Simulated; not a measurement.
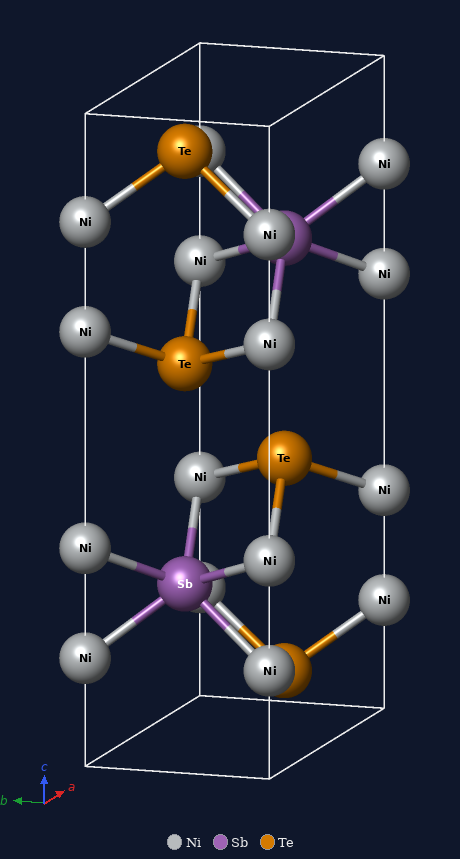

Ball-and-stick drawing of the structure, looking from a general direction. The outline marks the conventional unit cell.

Question: Find the formula by counting the atoms in the cell.

Answer: Ni2SbTe2. The cell holds 4 Ni, 2 Sb, 4 Te, counting shared atoms by their share.

Question: Lattice type?

Answer: Primitive hexagonal.

Question: State the space group and its number.

Answer: P6_3/mmc (No. 194), with Ni on 4e, Sb on 2c and Te on 4f.

Question: Describe the environment of the Sb atoms.

Answer: Six Ni. Some metal-metal contacts may not be counted.

Question: How far does the bonding extend?

Answer: The contacts within bonding distance build Ni2SbTe2 layers parallel to (001).

It goes back to a structure as deposited in the Crystallography Open Database. Earlier steps of the study may have refined or changed the cell and positions. It went into a calculation with the program.

The PBE+D3(BJ) single point behind this (10 atoms in its input) took 31 s (wall time) on 2 threads of Arm Neoverse V1, with a peak memory of 0.91 GiB. The host was shared with other jobs. The program was a development build.
